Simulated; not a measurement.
System: Ru (slab).

Input

```
crystal:
  lattice:
    - [2.7200250912, 0.0, 0.0]
    - [-1.3600125456, 2.3556108279, 0.0]
    - [0.0, 0.0, 19.2967694965]
  atoms:
    - { symbol: Ru, position: [0.3333333333, 0.6666666667, 0.3886660926] }
    - { symbol: Ru, position: [0.6666666667, 0.3333333333, 0.5] }
    - { symbol: Ru, position: [0.3333333333, 0.6666666667, 0.6113339074] }
basis:
  ecutwfc: 420
kpoints:
  mp_grid: { grid: [15, 15, 1] }
hamiltonian:
  xc: pbe
scf:
  occupations: { method: gaussian, width: 0.1 }
output:
  forces: true
  stress: true
  eigenvalues: true
  write_density: true
  write_potential: true
  elf: true
  volumetric_format: npy
efield:
  axis: 3
  dipole_correction: true
```

Launched as:

```sh
dft run input.yaml --threads 1 --pin off --max-ram 2560MiB --backend cpu --events-out ev --progress --plain --runs-dir out
```

Not relaxed (largest force component 1.0 eV/Å); computed without spin polarisation.

Level of theory: DFT PBE, scalar-relativistic, plane waves, PAW.

### What can the converged valence pseudo-density and electron localisation function tell about the bonding?

Ru–Ru (2.66 Å): ρ at the midpoint is about 0.43 e/Å³; the ELF is about 0.35 at the midpoint.

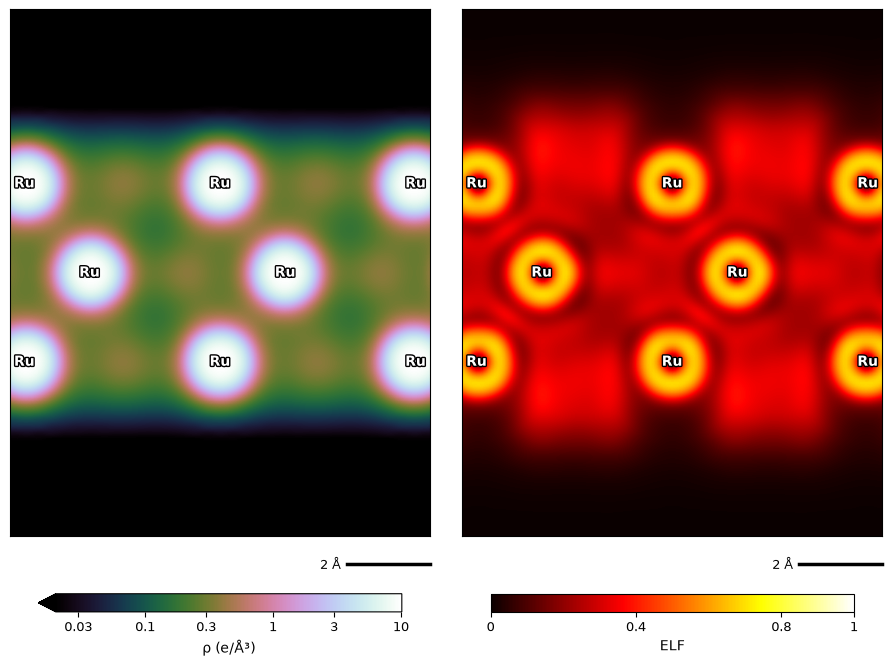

Computed valence pseudo-density and electron localisation function on the (110) plane of the calculation cell, a cut from vacuum to vacuum, in this order. 

Time and hardware: the PBE single point behind this (3 atoms in its input) took 13 s (wall time) on one thread of Arm Neoverse V1, with a peak memory of 0.35 GiB. The host was shared with other jobs. The program was a development build.
